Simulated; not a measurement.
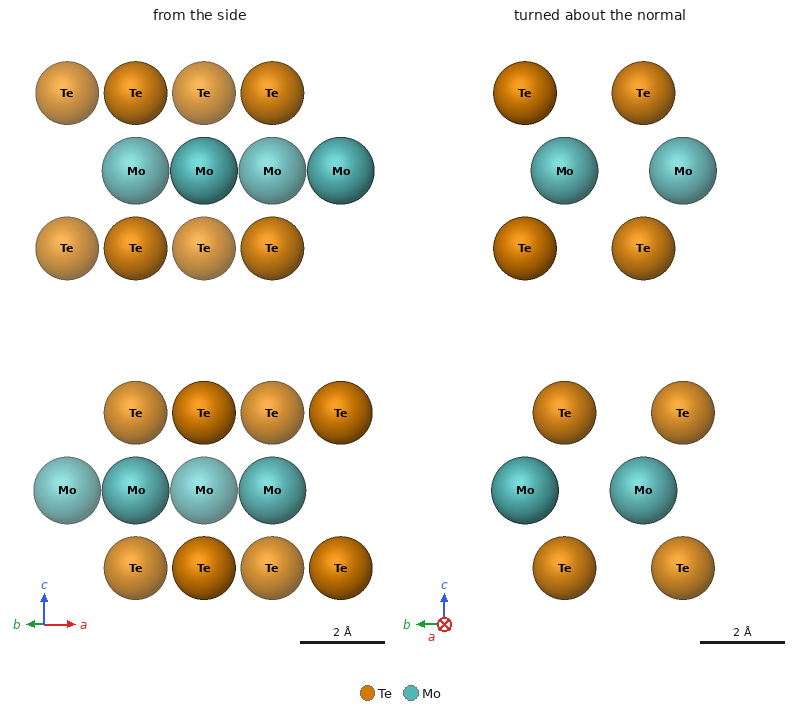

A spheres-only picture of a periodic slab, seen from the side and turned about the normal. The surface normal points up in side views; the vacuum is left out. 2×2 cells are drawn in the plane, with atoms at the edges repeated.

The cell holds 4 Te, 2 Mo.

Q: What is exposed at the top and at the bottom?

A: The top face ends in Te, the bottom face in Te. The two faces are alike.

Q: Estimate the thickness.

A: About 11 Å from the lowest to the highest atom.

Q: How are the atomic planes stacked?

A: Six planes: Te / Mo / Te / Te / Mo / Te.

The initial geometry was a structure listed in the Materials Project. The cell was then strained or its atoms displaced on purpose. A calculation with the program used it as input.

At this level of theory the run's own cell isn't at rest (compressed, at 8 GPa and force components up to 0.7 eV/Å), so its distances can differ from those at equilibrium, the more so the softer the solid.

The r2SCAN single point behind this (6 atoms in its input) took 24 s (wall time) on 2 threads of Arm Neoverse V2, with a peak memory of 1.2 GiB. The host was shared with other jobs. The program was a development build.
